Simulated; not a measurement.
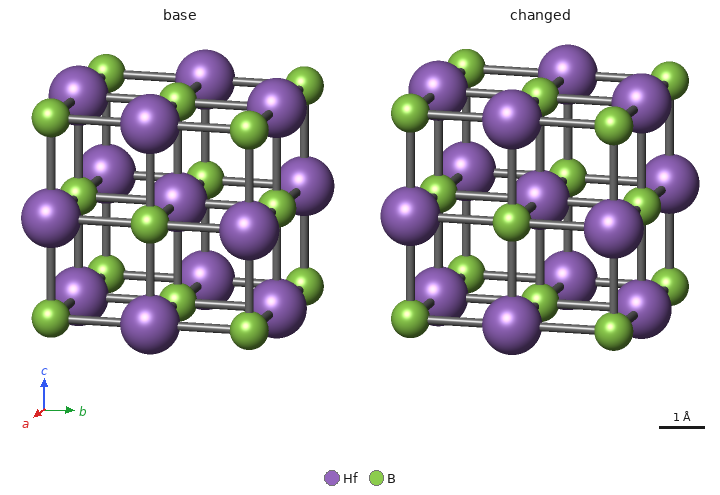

Left: a symmetric starting cell of HfB. Right: the same structure after one change, at the same scale. Style: ball-and-stick. Shown: the conventional cell (4 times the calculation's cell), slightly off an axis. Lengths and directions refer to the drawn axes.

Theory: DFT PBEsol, scalar-relativistic, plane waves, PAW. Set-up: plane-wave cutoff 420 eV; k-point mesh 14 × 14 × 14; occupations gaussian; smearing width 0.1 eV; no spin polarisation.

Question: What was changed?

Answer: The cell is strained by +1.1 % along a and +2.6 % across it (volume +6.4 %), the atoms keeping their fractional coordinates. No relaxation follows. The starting cell wasn't computed here and needn't be at equilibrium, so the pressure needn't be due to the change alone.

Question: And its effect?

Answer: The pressure is 8.8 GPa (not all of it need come from the change, since the unchanged cell can be under pressure at this level too). The principal stresses (compression positive) are 12.9 GPa along a and 6.8 GPa across it. All forces vanish by symmetry. Among the bonded contacts that change: B–Hf 2.310 → 2.335 to 2.370 Å. The space group (tolerance 0.01 Å) goes from Fm-3m (No. 225) to I4/mmm (No. 139).

Run time: the PBEsol single point behind this (2 atoms in its input) took 20 s on one thread (processor not recorded). Command: `dft run input.yaml --threads 1 --pin off --max-ram 1331MiB --backend cpu --events-out ev --progress --plain --runs-dir out`. The program was a development build.
